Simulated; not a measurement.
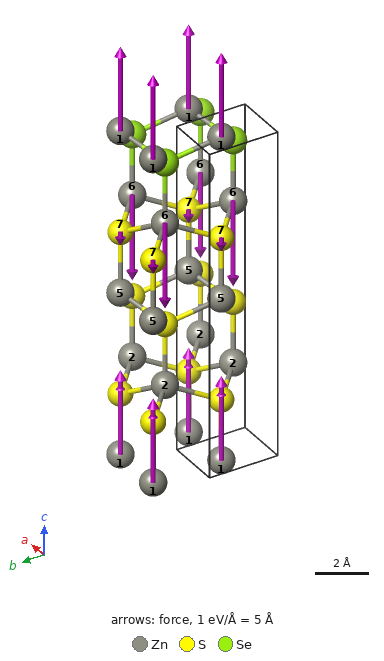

Starting geometry of a crystal of Zn4SeS3 (set up in P3m1) with the computed forces as purple arrows. The picture is a ball-and-stick view of the cell of the calculation, repeated 2 × 2 × 1 with one cell outlined, seen from a free direction.

Case: superlattice of 3 and 1 planes along [0 0 1].

Theory: DFT PBE, scalar-relativistic, plane waves, PAW.

Input file:
```yaml
crystal:
  lattice:
    - [3.896455094, 0.0, 0.0]
    - [-1.948227547, 3.3744290961, 0.0]
    - [0.0, 0.0, 12.7777887863]
  atoms:
    - { symbol: Zn, position: [0.3333333333, 0.6666666667, 0.0026098962] }
    - { symbol: Zn, position: [0.6666666667, 0.3333333333, 0.2526098962] }
    - { symbol: S, position: [0.3333333333, 0.6666666667, 0.1898901038] }
    - { symbol: S, position: [0.6666666667, 0.3333333333, 0.4398901038] }
    - { symbol: Zn, position: [0.3333333333, 0.6666666667, 0.5026098962] }
    - { symbol: Zn, position: [0.6666666667, 0.3333333333, 0.7526098962] }
    - { symbol: S, position: [0.3333333333, 0.6666666667, 0.6898901038] }
    - { symbol: Se, position: [0.6666666667, 0.3333333333, 0.9398901038] }
basis:
  ecutwfc: 420
kpoints:
  mp_grid: { grid: [12, 12, 2] }
hamiltonian:
  xc: pbe
scf:
  occupations: { method: gaussian, width: 0.02 }
output:
  forces: true
  stress: true
  eigenvalues: true
  populations: true
relax:
  adjacent_minimum: "off"
  f_tol: 0.01
  max_steps: 45
  cell: { stress_tol: 0.05 }
```

Run as
```bash
dft run input.yaml --threads 2 --pin off --max-ram 5120MiB --backend cpu --events-out ev --progress --plain --runs-dir out
```

What follows when this structure is relaxed?

It isn't relaxed: the largest force vector, on Zn6, is 0.68 eV/Å. The atoms end up moving mostly along the starting forces (cosine between the two patterns 0.89). Over 3 accepted moves (4 points after the start) the energy falls by 9.8 meV per atom. The largest force component goes from 0.68 to 0.0032 eV/Å. The pressure goes from 0.22 to 0.00 GPa. The SCF was repeated once at an unchanged geometry on a basis and grid sized afresh for the cell, which shifted the energy by less than 0.05 meV per atom at most. The atom that moves furthest relative to the cell is Zn1 (0.11 Å along +c). Largest moves by element: Zn 0.11 Å, S 0.07 Å, Se 0.02 Å. The drawn cell changes at constant volume: a = b 3.896 → 3.895 Å (0.0 %), c 12.778 → 12.787 Å (+0.1 %). Some distances before and after: Zn6–Se8 2.393 → 2.484 Å, Zn1–Se8 2.388 → 2.434 Å, Zn1–S3 2.393 → 2.354 Å, Zn2–S4 2.393 → 2.365 Å. Among the angles between lasting bonds that change: Se8–Zn1–Se8 109.3° → 106.3°, Zn1–Se8–Zn1 109.3° → 106.3°, Zn1–Se8–Zn6 109.6° → 112.5°. The space group stays P3m1 (No. 156). The run took 64 s on 2 threads of Intel(R) Xeon(R) Platinum 8488C (Sapphire Rapids), on a shared host, peak memory 0.65 GiB.
